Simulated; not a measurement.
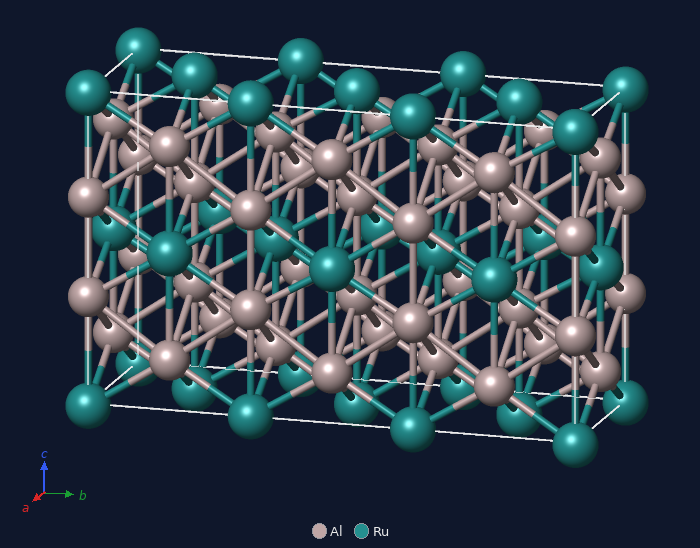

Structure drawing (ball-and-stick), viewed slightly off an axis. Atoms at the boundary of the conventional unit cell (the box) are drawn once for each face, edge or corner they touch.

Al2Ru, space group Fmm2 (No. 42), a = 4.41 Å, b = 13.24 Å, c = 8.42 Å, α = 90.00°, β = 90.00°, γ = 90.00°.

Results below were computed with an electronic-structure code, DFT PBEsol, scalar-relativistic, plane waves, PAW; the settings were wavefunction cutoff 420 eV, k-points about 0.14 Å⁻¹ apart, Gaussian smearing of 0.15 eV, no spin polarisation.

### Does it come out as a metal, or with a gap?

No gap: in this calculation bands cross the Fermi level.

### What is the computed pressure?

The computed pressure is 0.1 GPa, close to zero.

Its origin is a structure listed in the Materials Project. The cell was then strained or its atoms displaced on purpose. It was run through an electronic-structure code as a DFT input.

At this level of theory the run's own cell isn't at rest (forces up to 0.7 eV/Å), so its distances can differ from those at equilibrium, the more so the softer the solid.

The PBEsol single point behind this (9 atoms in its input) took 85 s of wall time on one thread of Intel Xeon Platinum 8375C (Ice Lake), with a peak memory of 1.2 GiB. Launch command: `dft run input.yaml --threads 1 --pin off --max-ram 2560MiB --backend cpu --events-out ev --progress --plain --runs-dir out`. The host was shared, and the program was a development build.
